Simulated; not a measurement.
**Geometry relaxation of W8AsSe15 (part 4 of 4)**

W8AsSe15 (defect cell, 24 atoms in the cell); DFT PBE+D3(BJ), scalar-relativistic, plane waves, PAW, spin-polarised; cutoff 420 eV, 3×3×2 k-mesh, Gaussian smearing of 0.01 eV, collinear spins. The structure derives from a Materials Project entry. It belongs to a series of runs on one base structure; here: As on a Se site (f), charge +0, atoms relaxed at the host's cell.

Geometry of the input (Å; fractional positions):
```
6.5581  -0.0000  0.0000
-3.2790  -5.6795  0.0000
0.0000  0.0000  -12.7928
W  0.1637  0.3281  0.7510
W  0.6591  0.3322  0.7496
W  0.1667  0.8333  0.7500
W  0.6521  0.8334  0.7589
W  0.8333  0.1667  0.2500
W  0.3333  0.1667  0.2500
W  0.8333  0.6667  0.2500
W  0.3333  0.6667  0.2500
As 0.8374  0.1738  0.6171
Se 0.3333  0.1667  0.6183
Se 0.8333  0.6667  0.6183
Se 0.3333  0.6667  0.6183
Se 0.1667  0.3333  0.1184
Se 0.6667  0.3333  0.1184
Se 0.1667  0.8333  0.1184
Se 0.6667  0.8333  0.1184
Se 0.8333  0.1667  0.8816
Se 0.3333  0.1667  0.8816
Se 0.8333  0.6667  0.8816
Se 0.3333  0.6667  0.8816
Se 0.1667  0.3333  0.3817
Se 0.6667  0.3333  0.3817
Se 0.1667  0.8333  0.3817
Se 0.6667  0.8333  0.3817
```

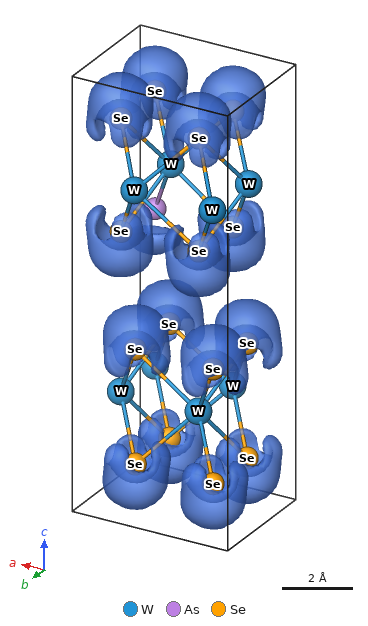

*Isosurface of the electron localisation function at 0.75 (blue), seen at an oblique angle. Core shells and regions of very low density are left out. Sticks mark near contacts. The outline is the calculation cell.*

Values along the shortest contacts: W–Se (2.51 Å): the ELF is about 0.50 at the midpoint. As–W (2.54 Å): the ELF is about 0.55 at the midpoint.

## Summary

```csv
quantity,value
outcome,converged
electrons treated,367
free energy,−169993.6823 eV
Fermi energy,12.976 eV
gap on the k-point mesh,none (metallic)
net moment of the cell,0.11 μB
integrated absolute moment,0.12 μB
final volume,476.49 Å³
largest force (length of the vector) at the end,0.028 eV/Å
hardware,"4 threads of Intel Xeon (Granite Rapids), 32 GiB of memory available, shared host"
wall time,4.1 min (CPU time 16 min)
peak memory,3.1 GiB
```

## Notes

Spin–orbit coupling is left out, which matters for W.
